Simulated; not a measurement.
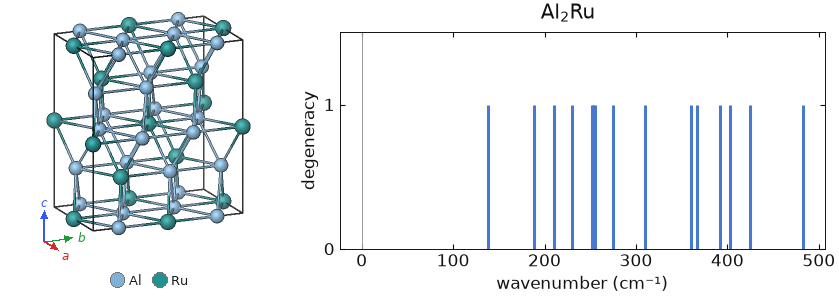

The figure shows the zone-centre optical phonon frequencies (the three acoustic modes are left out) for Al₂Ru, space group Fddd (No. 70). The conventional cell is drawn beside the plot.

Structure:
```
CELL_PARAMETERS angstrom
0.00000 3.95698 4.36002
2.33485 0.00000 4.36002
2.33485 3.95698 0.00000
ATOMIC_POSITIONS crystal
Al 0.07922 0.42078 0.07922
Al 0.42078 0.07922 0.42078
Al 0.17078 0.82922 0.17078
Al 0.82922 0.17078 0.82922
Ru 0.75000 0.75000 0.75000
Ru 0.50000 0.50000 0.50000
```

Calculation: harmonic phonon frequencies at the zone centre with atoms at rest in the given cell, without the long-range term of polar modes, the three translations left out, imaginary frequencies are negative; plane waves with PAW datasets, Γ-centred k mesh. Level: PBEsol, no spin polarisation.

wave cutoff 420 eV; k mesh 10×10×10; occupations Gaussian; smearing width 0.01 eV; volume relative to the relaxed cell 0.98; phonon method linear response.

This calculation gives: highest mode 482.6 cm⁻¹ and lowest optical mode 138.2 cm⁻¹.

Now the cell is expanded by 2.0 % in volume, to 13.70 Å³/atom, with its shape relaxed. How do these quantities change?

The highest mode falls from 482.6 to 469.9 cm⁻¹ (−2.6 %) and the lowest optical mode falls from 138.2 to 132.6 cm⁻¹ (−4.1 %). The shift of the highest mode amounts to a Grüneisen parameter of 1.32.

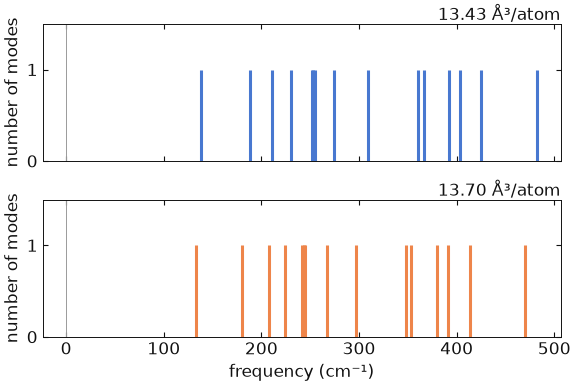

The two results together.

For both, limits of the calculation: a crossing between the sampled k points may be missed.

Time and hardware: two timed runs behind this (PBEsol phonon) took 2.7 min of wall time each, on 2 threads of Intel Xeon Platinum 8488C (Sapphire Rapids). Launch command: `dft run input.yaml --threads 2 --pin off --max-ram 7168MiB --backend cpu --events-out ev --progress --plain --runs-dir out`. The hosts were shared, and the program was a development build.
